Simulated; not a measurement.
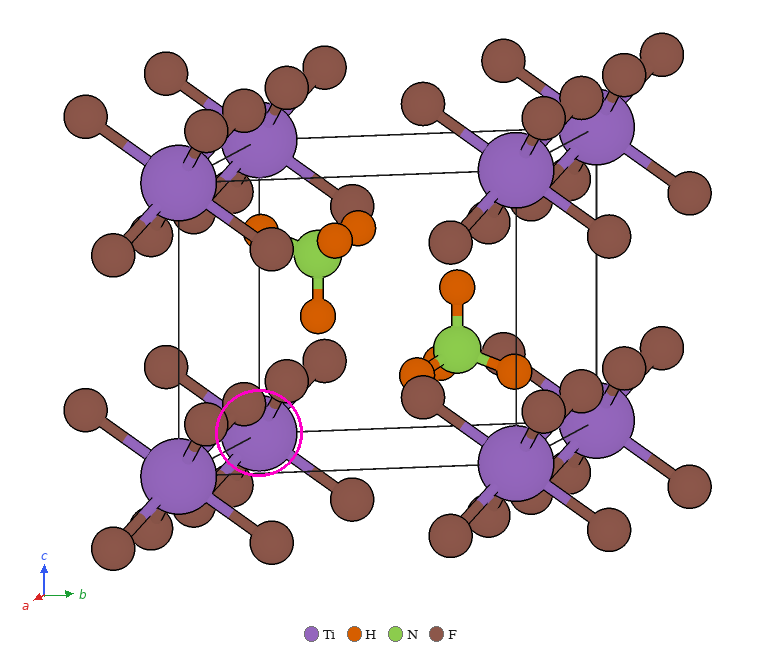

View slightly off an axis, drawn as a ball-and-stick model. The box is the conventional unit cell; atoms on or close to its faces, edges and corners are drawn wherever they repeat. Atoms of adjacent cells appear where they bond to atoms in the box.

Size of the cell: a = 5.82 Å, b = 5.82 Å, c = 4.89 Å, α = 90.00°, β = 90.00°, γ = 120.00°.

The bonds drawn are F–Ti up to 2.40 Å, H–N up to 1.32 Å (cut-off distances).

The composition is TiH8N2F6.

> State the space group and its number.

P-3m1 (No. 164), with Ti on 1a, H on 6i, H on 2d, N on 2d and F on 6i.

> Give the element and the coordination of the marked atom.

It is the only titanium atom in the cell, bonded to six F in an octahedral arrangement at about 1.9 Å.

> What lies around N?

Four H in a tetrahedral arrangement at about 1.0 Å.

> How do the bonded atoms link up through the crystal?

The bonds build separate TiF6 and H4N groups.

The structure comes from a structure listed in the Materials Project. Earlier steps of the study may have refined or changed the cell and positions. It was the input of a calculation with the program.

Timing: the run behind this (17 atoms in its input) took 8.9 s of wall time on one thread of AMD EPYC 7R13 (Zen 3). The command was `dft run input.yaml --threads 1 --pin off --max-ram 2560MiB --backend cpu --events-out ev --progress --plain --runs-dir out`. The host was shared, and the program was a development build.
